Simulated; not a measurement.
SrFe₂As₂: several calculations on one system

Part 1: Relaxation

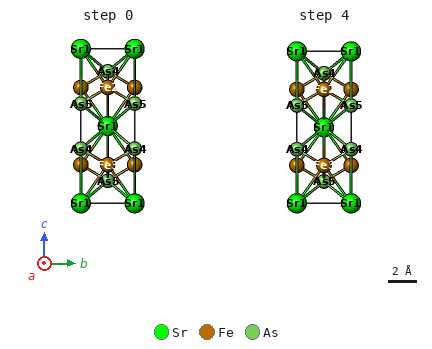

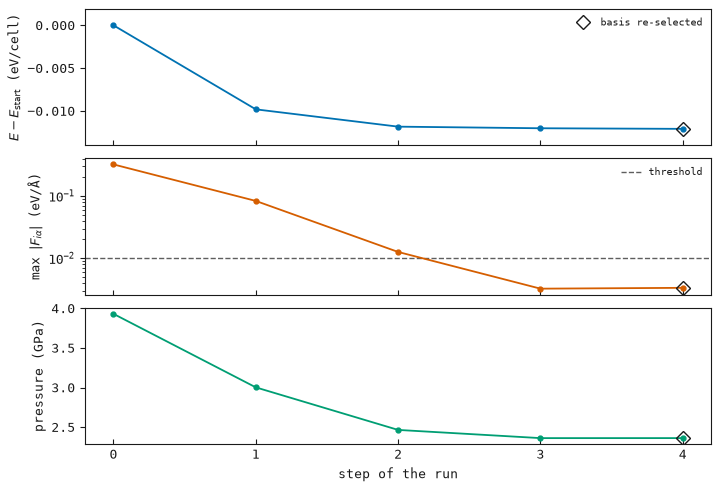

First and last geometry of a relaxation of solid SrFe$_{2}$As$_{2}$ (set up in I4/mmm), with the history of the run. The picture is a ball-and-stick view of the conventional cell (2 times the calculation's cell), seen along the a axis. Lengths and directions refer to the drawn axes.

Case: volume × 0.97, shape and atoms relaxed.

All numbers below come from DFT PBEsol, scalar-relativistic, plane waves, PAW.

Input
```yaml
crystal:
  lattice:
    - [-1.9407934053, 1.9407934053, 5.5771047386]
    - [1.9407934053, -1.9407934053, 5.5771047386]
    - [1.9407934053, 1.9407934053, -5.5771047386]
  atoms:
    - { symbol: Sr, position: [0.0, 0.0, 0.0] }
    - { symbol: Fe, position: [0.25, 0.75, 0.5] }
    - { symbol: Fe, position: [0.75, 0.25, 0.5] }
    - { symbol: As, position: [0.3540174038, 0.3540174038, 0.0] }
    - { symbol: As, position: [0.6459825962, 0.6459825962, 0.0] }
basis:
  ecutwfc: 420
kpoints:
  mp_grid: { grid: [12, 12, 12] }
hamiltonian:
  xc: pbesol
scf:
  occupations: { method: gaussian, width: 0.1 }
output:
  forces: true
  stress: true
  eigenvalues: true
relax:
  adjacent_minimum: "off"
  f_tol: 0.01
  max_steps: 30
  cell: { stress_tol: 0.1, fix: [volume] }
```

Launched with:
```bash
dft run input.yaml --threads 2 --pin off --max-ram 5120MiB --backend cpu --events-out ev --progress --plain --runs-dir out
```

**Did the run converge, and what did it change?**

It converged. The largest moves relative to the cell, 0.021 Å, are those of As4 and As5. As4 goes along +c. Fe and Sr stay in place. The drawn cell changes at constant volume: a = b 3.882 → 3.914 Å (+0.8 %), c 11.154 → 10.968 Å (−1.7 %). Among the contacts that change: Sr1–As4 3.949 → 3.904 Å, Sr1–Fe2 3.397 → 3.369 Å, Fe2–As4 2.261 → 2.276 Å, Sr1–As4 (another image) 3.191 → 3.187 Å. The space group stays I4/mmm (No. 139). The energy falls by 12.1 meV per cell of the calculation in 3 accepted moves (4 points after the start). Largest force component: 0.32 eV/Å at the start, 0.0033 eV/Å at the end. The pressure goes from 3.93 to 2.36 GPa. The SCF was repeated once at an unchanged geometry on a basis and grid sized afresh for the cell, which shifted the energy by 0.1 meV per cell of the calculation at most. Cost: 28 s on 2 threads of AMD EPYC 9R45 96-Core Processor (Zen 5), on a shared host, peak memory 0.79 GiB.

```
step  E − E(0), meV/atom  largest force component, eV/Å  pressure, GPa                      note
   0                0.00                         0.3215           3.93                          
   1               -1.96                         0.0832           3.00                          
   2               -2.36                         0.0126           2.46                          
   3               -2.40                         0.0032           2.36                          
   4               -2.42                         0.0033           2.36  same geometry, new basis
```

Limits of the set-up: an element that often carries a moment was run without spin polarisation.

Part 2: Relaxation

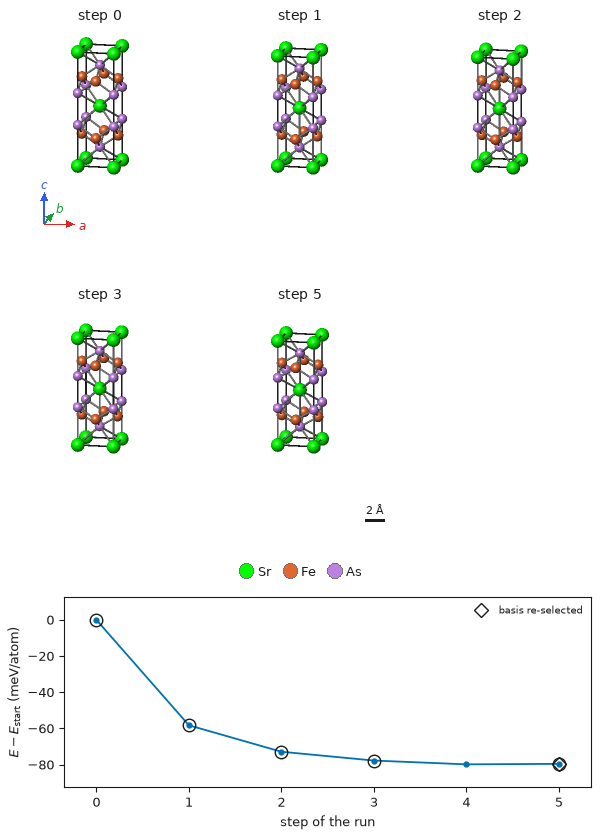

Frames of a relaxation of a crystal of SrFe$_{2}$As$_{2}$ (set up in I4/mmm) (coarse preliminary run), marked on the history of the run. The picture is a ball-and-stick view of the conventional cell (2 times the calculation's cell), seen slightly off an axis. Lengths and directions refer to the drawn axes.

These are results of DFT PBEsol, scalar-relativistic, plane waves, PAW, not measurements.

The input:
```yaml
crystal:
  lattice:
    - [-1.96215, 1.96215, 6.1822]
    - [1.96215, -1.96215, 6.1822]
    - [1.96215, 1.96215, -6.1822]
  atoms:
    - { symbol: Sr, position: [0.0, 0.0, 0.0] }
    - { symbol: Fe, position: [0.25, 0.75, 0.5], spin: 0.71 }
    - { symbol: Fe, position: [0.75, 0.25, 0.5], spin: 0.71 }
    - { symbol: As, position: [0.36, 0.36, 0.0] }
    - { symbol: As, position: [0.64, 0.64, 0.0] }
basis:
  ecutwfc: 420
kpoints:
  mp_grid: { grid: [8, 8, 8] }
hamiltonian:
  xc: pbesol
scf:
  occupations: { method: gaussian, width: 0.1 }
output:
  forces: true
  stress: true
  eigenvalues: true
  populations: true
magnetization:
  spin_polarized: true
relax:
  adjacent_minimum: "off"
  f_tol: 0.05
  max_steps: 80
  cell: { stress_tol: 0.5 }
```

Launched with:
```bash
dft run input.yaml --threads 2 --pin off --max-ram 5120MiB --backend cpu --events-out ev --progress --plain --runs-dir out
```

Q: What happens along the run?

A: The largest moves relative to the cell, 0.070 Å, are those of As4 and As5. As4 goes along −c. Fe and Sr stay in place. The volume changes by −8.9 %, with a = b 3.924 → 3.920 Å (−0.1 %), c 12.364 → 11.282 Å (−8.8 %). Among the contacts that change: Sr1–As4 4.451 → 3.992 Å, Fe2–As4 2.387 → 2.283 Å, Sr1–As4 (another image) 3.271 → 3.225 Å. Among the angles between lasting bonds that change: As4–Fe3–As4 110.5° → 118.3°, As4–Fe3–As5 108.9° → 105.3°. The space group stays I4/mmm (No. 139). Over 4 accepted moves (5 points after the start) the energy falls by 79.5 meV per atom. Largest force component: 1.4 eV/Å at the start, 0.031 eV/Å at the end. Pressure: −9.25 GPa at the start and 0.04 GPa at the end. The SCF was repeated once at an unchanged geometry on a basis and grid sized afresh for the cell, which shifted the energy by 0.3 meV per atom at most. The program noted that the starting moments weren't kept. From step 0 to 1: volume −7.4 %, energy −58.2 meV per atom. From step 1 to 2: As atoms move most (0.08 Å), volume −1.0 %, energy −14.6 meV per atom. From step 2 to 3: As atoms move most (0.02 Å), volume −0.2 %, energy −4.9 meV per atom. From step 3 to 5: volume −0.5 %, energy −1.8 meV per atom.

```csv
step,"E − E(0), meV/atom","largest force component, eV/Å","pressure, GPa","volume, Å³/atom",note
0,0.00,1.3725,-9.25,19.041,
1,-58.24,0.8848,-2.33,17.629,
2,-72.85,0.2732,1.46,17.455,
3,-77.72,0.0356,0.43,17.427,
4,-79.82,0.0311,0.04,17.338,
5,-79.55,0.0313,0.04,17.338,"same geometry, new basis"
```

Part 3: A change

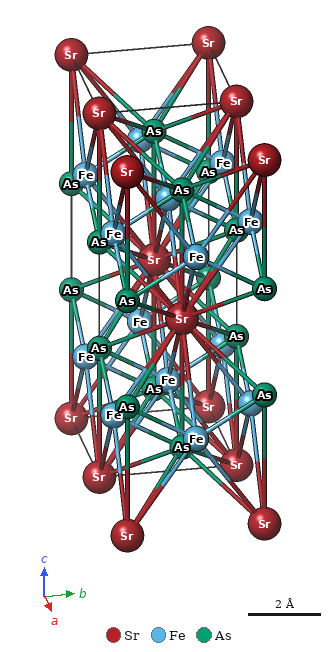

This is a crystal of SrFe₂As₂ (set up in I4/mmm). Style: ball-and-stick. Shown: the conventional cell (2 times the calculation's cell), repeated 2 × 1 × 1 with one cell outlined, from a free direction. Lengths and directions refer to the drawn axes.

All numbers below come from DFT PBEsol, scalar-relativistic, plane waves, PAW. Settings: plane-wave cutoff 420 eV; k-point mesh 12 × 12 × 12; occupations gaussian; smearing width 0.1 eV; no spin polarisation.

The variant: The volume is changed by −9.0 %. The cell's shape and the atoms are relaxed at that volume.

What is the effect?

Answer. Cell: a = b 3.921 → 3.909 Å (−0.3 %), c 11.268 → 10.320 Å (−8.4 %). Volume −9.0 %. The largest moves relative to the cell, 0.067 Å, are those of As atoms. Sr and Fe stay in place. Some distances before and after: As–Sr 3.989 → 3.721 Å, Fe–Sr 3.432 → 3.237 Å, As–Sr 3.224 → 3.116 Å, As–Fe 2.284 → 2.263 Å. The space group stays I4/mmm (No. 139). Energy change: +34.9 meV per atom. Pressure: 0.0 GPa before, 7.9 GPa after.

Drawn alike, the variant:

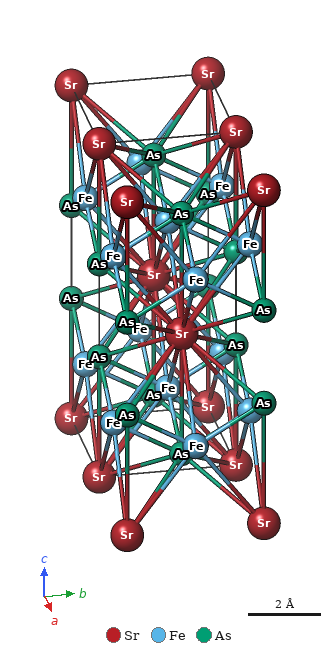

Limits of the set-up: an element that often carries a moment was run without spin polarisation.
